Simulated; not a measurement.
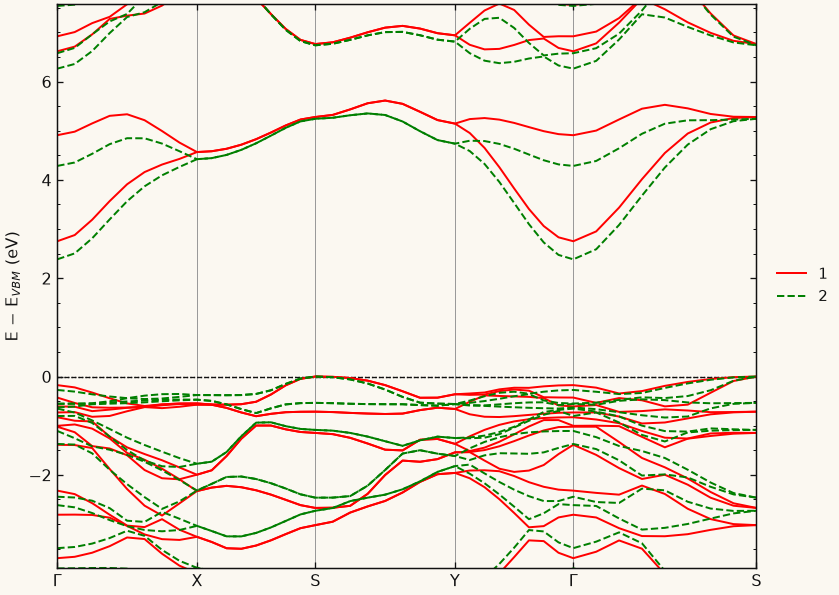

Band structures of InClO (slab), 6 atoms in the cell, in two conditions, on a common k axis. Each is counted from its own valence-band top. DFT PBE+D3(BJ), scalar-relativistic, plane waves, PAW, no spin polarisation.

Q: Which set of bands belongs to which condition: −2 % strain along x or +5 % strain along x?

A: 1: −2 % strain along x; 2: +5 % strain along x. With −2 % strain along x the gap along the path is 2.75 eV, indirect; with +5 % strain along x the gap along the path is 2.38 eV, indirect.

Timing: of two timed runs behind this (PBE+D3(BJ) relaxation; inputs of 6 atoms), the shorter took 2.1 min of wall time and the longer 2.6 min, on 2 threads (processor not recorded). The program was a development build.
